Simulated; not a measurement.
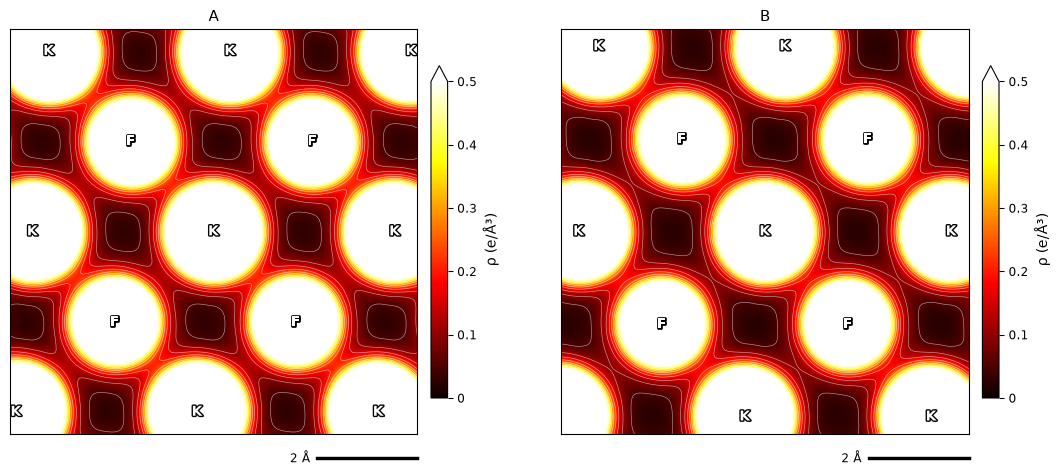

KF. The valence electron density of two cells that differ in size and shape, on the (101) plane of each (indices in the axes of the calculation cell), at one length scale and on one colour scale: B has 17.9 Å³ an atom and A 16.9.

Computed with an electronic-structure code, DFT LDA, scalar-relativistic, plane waves, PAW.

In a PAW calculation such maps are meaningful between the atoms, not at the nuclei.

The larger cell:

```
K F
1.0
     0.00000    2.58172    2.77535
     2.49136    0.00000    2.77535
     2.49136    2.58172    0.00000
K F
1 1
Direct
  0.00000 0.00000 0.00000
  0.50000 0.50000 0.50000
```

The smaller cell: a = 3.720 Å, b = 3.627 Å, c = 3.557 Å, α = 62.37°, β = 59.75°, γ = 57.88°.

What does the compression do to the bonding and the properties?

Answer. From the larger cell to the smaller, the shortest K–F contact goes from 2.49 to 2.45 Å, and the density at its midpoint from 0.19 to 0.22 e/Å³; the pressure goes from −0.5 to 1.6 GPa; the Kohn–Sham gap goes from 6.0 eV to 6.2 eV.

Timing: of two timed runs behind this (LDA single point; inputs of 2 atoms), the shorter needed 2.9 s of wall time and the longer 3.1 s, on one thread of Arm Neoverse V2. The hosts were shared, and the program was a development build.
